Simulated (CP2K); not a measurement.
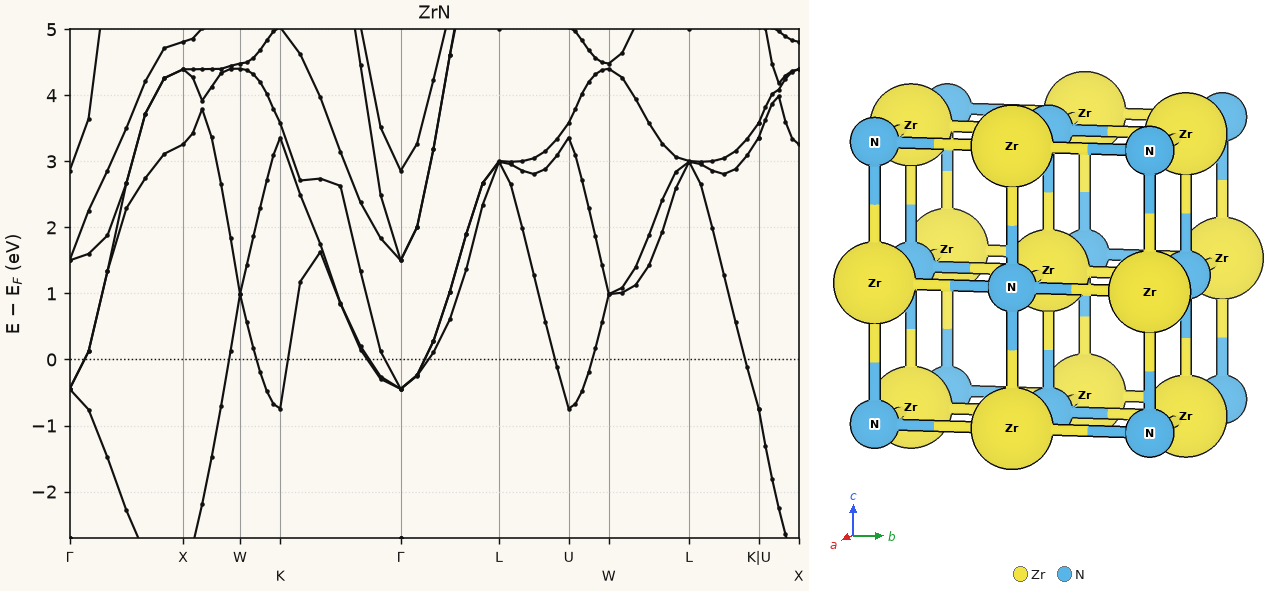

Band structure, beside the structure. Energies are counted from the Fermi level. The path has few k points, so lines between them are rough.

This input was run:

```
&GLOBAL
  PROJECT zrn_bands
  RUN_TYPE ENERGY_FORCE
  PRINT_LEVEL LOW
&END GLOBAL
&FORCE_EVAL
  METHOD QS
  STRESS_TENSOR ANALYTICAL
  &DFT
    BASIS_SET_FILE_NAME BASIS_MOLOPT
    POTENTIAL_FILE_NAME GTH_POTENTIALS
    &MGRID
      CUTOFF 450
      REL_CUTOFF 60
      NGRIDS 4
    &END MGRID
    &QS
      METHOD GPW
      EPS_DEFAULT 1.0E-10
    &END QS
    &KPOINTS
      SCHEME MONKHORST-PACK 10 10 10
      GAMMA_CENTERED T
      SYMMETRY T
      SYMMETRY_BACKEND SPGLIB
    &END KPOINTS
    &SCF
      SCF_GUESS ATOMIC
      EPS_SCF 1.0E-6
      MAX_SCF 100
      ADDED_MOS 13
      CHOLESKY OFF
      EPS_EIGVAL 1.0E-7
      &DIAGONALIZATION ON
        ALGORITHM STANDARD
      &END DIAGONALIZATION
      &MIXING ON
        METHOD BROYDEN_MIXING
        ALPHA 0.4
        BETA 1.5
        NBUFFER 8
      &END MIXING
      &SMEAR ON
        METHOD FERMI_DIRAC
        ELECTRONIC_TEMPERATURE [K] 580.226
      &END SMEAR
    &END SCF
    &XC
      &XC_FUNCTIONAL PBE
      &END XC_FUNCTIONAL
    &END XC
    &PRINT
      &KPOINTS ON
      &END KPOINTS
      &MULLIKEN ON
      &END MULLIKEN
      &MO ON
        ENERGIES T
        OCCUPATION_NUMBERS T
        &EACH
          QS_SCF 0
        &END EACH
        ADD_LAST NUMERIC
      &END MO
      &LOWDIN ON
      &END LOWDIN
      &HIRSHFELD ON
        SHAPE_FUNCTION DENSITY
      &END HIRSHFELD
      &BAND_STRUCTURE
        FILE_NAME bands.bs
        ADDED_MOS 2
        &KPOINT_SET
          UNITS B_VECTOR
          NPOINTS 6
          SPECIAL_POINT GAMMA 0.00000000 0.00000000 0.00000000
          SPECIAL_POINT X 0.50000000 0.00000000 0.50000000
          SPECIAL_POINT W 0.50000000 0.25000000 0.75000000
          SPECIAL_POINT K 0.37500000 0.37500000 0.75000000
          SPECIAL_POINT GAMMA 0.00000000 0.00000000 0.00000000
          SPECIAL_POINT L 0.50000000 0.50000000 0.50000000
          SPECIAL_POINT U 0.62500000 0.25000000 0.62500000
          SPECIAL_POINT W 0.50000000 0.25000000 0.75000000
          SPECIAL_POINT L 0.50000000 0.50000000 0.50000000
          SPECIAL_POINT K 0.37500000 0.37500000 0.75000000
        &END KPOINT_SET
        &KPOINT_SET
          UNITS B_VECTOR
          NPOINTS 6
          SPECIAL_POINT U 0.62500000 0.25000000 0.62500000
          SPECIAL_POINT X 0.50000000 0.00000000 0.50000000
        &END KPOINT_SET
      &END BAND_STRUCTURE
    &END PRINT
  &END DFT
  &SUBSYS
    &CELL
      ABC 3.2526911935 3.2526911934 3.2526911935
      ALPHA_BETA_GAMMA 60.0000000000 60.0000000008 60.0000000004
      PERIODIC XYZ
    &END CELL
    &COORD
      SCALED
      Zr  0.5000000000 0.5000000000 0.5000000000
      N   0.0000000000 0.0000000000 0.0000000000
    &END COORD
    &KIND Zr
      BASIS_SET DZVP-MOLOPT-SR-GTH-q12
      POTENTIAL GTH-PBE-q12
    &END KIND
    &KIND N
      BASIS_SET DZVP-MOLOPT-SR-GTH-q5
      POTENTIAL GTH-PBE-q5
    &END KIND
    &PRINT
      &ATOMIC_COORDINATES ON
      &END ATOMIC_COORDINATES
      &CELL ON
      &END CELL
    &END PRINT
  &END SUBSYS
  &PRINT
    &FORCES ON
    &END FORCES
    &STRESS_TENSOR ON
    &END STRESS_TENSOR
  &END PRINT
&END FORCE_EVAL
```

System: rocksalt ZrN, space group Fm-3m (No. 225), 2 atoms in the primitive cell.

Computed with CP2K 2026.2: PBE, GTH_POTENTIALS Zr GTH-PBE-q12, N GTH-PBE-q5; DZVP-MOLOPT-SR-GTH basis, no spin polarisation, no spin-orbit coupling, 10×10×10 k mesh, Fermi-Dirac smearing of 0.05 eV.

Question: Metal, semiconductor or insulator?

Answer: A metal: bands cross the Fermi level along this path.

The basis of atomic orbitals isn't converged, which shifts gaps and empty levels. Bands are joined in order of energy, so crossings between the computed points show as kinks or gaps.

The PBE band structure behind this (2 atoms in its input) needed 1.9 min of wall time on one thread of Arm Neoverse V1. The command was `OMP_NUM_THREADS=1 cp2k.psmp -i zrn_bands.inp -o zrn_bands.out`. The host was shared, so the time is rough.
